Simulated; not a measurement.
```xyz
2
Lattice="2.9418 0.0000 0.0000 0.0000 2.9418 0.0000 0.0000 0.0000 2.9418" Properties=species:S:1:pos:R:3 pbc="T T T"
Co    1.4709    1.4709    1.4709
Ti    0.0000    0.0000    0.0000
```

Space group Pm-3m; a cell that goes back to a database of computed crystals (as listed there, or changed since), not necessarily the ambient phase; spin-polarised.

Theory: Kohn-Sham DFT of a periodic cell, PBE with D3(BJ), built-in PAW.

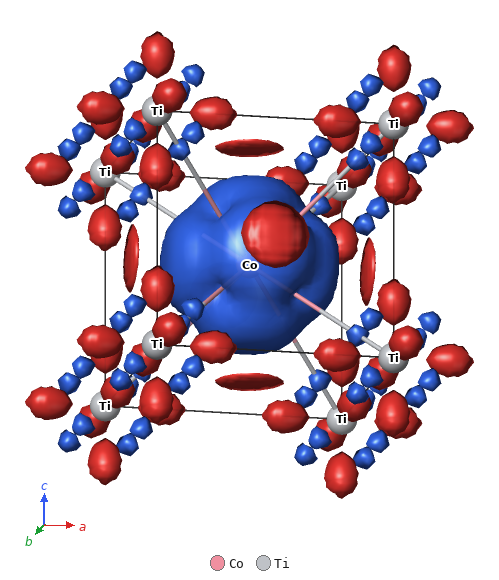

TiCo. Isosurfaces of the spin density (up minus down) at +0.01 (blue) and −0.01 e/Å³ (red), seen at an oblique angle. Sticks mark near contacts.

In a PAW calculation such maps are meaningful between the atoms, not at the nuclei.

**Where is the spin, and how is it ordered?**

The largest spin moments sit on Co: +0.8 μB in one cell of 2 atoms: parallel main moments, as they must be, since the calculation's own cell holds one magnetic site. The cell of the calculation (2 atoms) carries 0.7 μB of net spin moment.

Cost: the PBE+D3(BJ) cell relaxation behind this (2 atoms in its input) took 7.5 s of wall time on 2 threads of AMD EPYC 7R13 (Zen 3), with a peak memory of 0.4 GiB. The host was shared with other jobs. The program was a development build.
